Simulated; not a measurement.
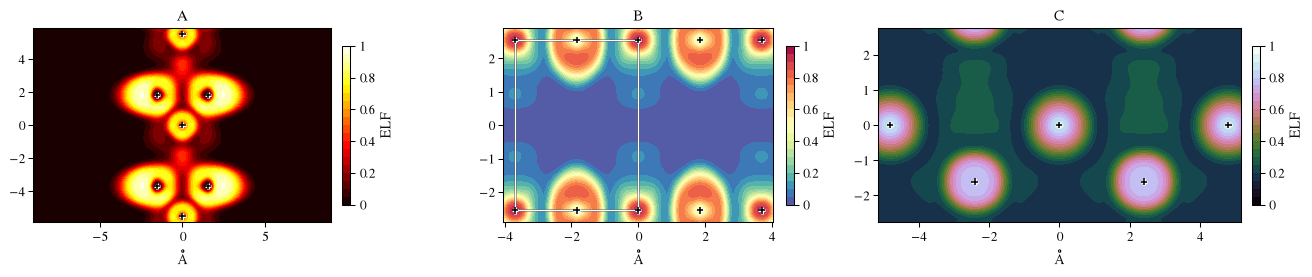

The ELF of 3 systems, each on a plane through atoms (crosses mark nuclei in the plane).

Computed with Kohn-Sham DFT of a periodic cell, PBEsol, built-in PAW.

System 1: MoS2, the (110) plane of the conventional cell. Space group P-6m2; a cell that goes back to a database of computed crystals (as listed there, or changed since), not necessarily the ambient phase.

```yaml
crystal:
  lattice:
    - [3.18413, 0.00000, 0.00000]
    - [-1.59206, 2.75753, 0.00000]
    - [0.00000, 0.00000, 17.33460]
  atoms:
    - { symbol: Mo, position: [0.00000, 0.00000, 0.00000] }
    - { symbol: S, position: [0.33333, 0.66667, 0.91051] }
    - { symbol: S, position: [0.33333, 0.66667, 0.08949] }
```

System 2: CuF2, the (101̄) plane of the conventional cell. Space group P4/mmm; a cell that goes back to a database of computed crystals (as listed there, or changed since), not necessarily the ambient phase.

```
Cu F
1.0
     3.69315    0.00000    0.00000
     0.00000    3.69315    0.00000
     0.00000    0.00000    3.52235
Cu F
1 2
Direct
  0.00000 0.00000 0.00000
  0.00000 0.50000 0.00000
  0.50000 0.00000 0.00000
```

System 3: AgRh, the (110) plane of the conventional cell. Space group P-6m2; a cell that goes back to a database of computed crystals (as listed there, or changed since), not necessarily the ambient phase; computed pressure about −11 GPa in this cell.

```
CELL_PARAMETERS angstrom
2.77759 0.00000 0.00000
-1.38879 2.40546 0.00000
0.00000 0.00000 4.80860
ATOMIC_POSITIONS crystal
Ag 0.00000 0.00000 0.50000
Rh 0.66667 0.33333 0.00000
```

Which map belongs to which system?

Panel A is system 1, MoS2: the plane holds Mo and S. Mo–S (2.41 Å): the ELF peaks at about 0.85 in the valence shell of S, 0.8 Å from its nucleus, and is about 0.45 at the midpoint. Panel B is system 2, CuF2: the plane holds Cu and F. Cu–F (1.85 Å): the ELF peaks at about 0.75 in the valence shell of F, 0.6 Å from its nucleus, and is about 0.15 at the midpoint; no shared electron pair shows on this line. Panel C is system 3, AgRh: the plane holds Ag and Rh. Ag–Rh (2.89 Å): the ELF is about 0.20 at the midpoint; no localised pair shows between them.

Wall-clock times: PBEsol single point (2 atoms), 5.2 s; PBEsol band structure (3 atoms), 20 s; PBEsol cell relaxation (3 atoms), 52 s. They ran on 2 threads of Intel Xeon at 2.5 GHz (Skylake/Cascade Lake). Launch command: `dft run input.yaml --threads 2 --pin off --max-ram 5632MiB --backend cpu --events-out ev --progress --plain --runs-dir out`. The times give a sense of scale, and aren't a controlled comparison. The hosts were shared, so the times are rough. The program was a development build.
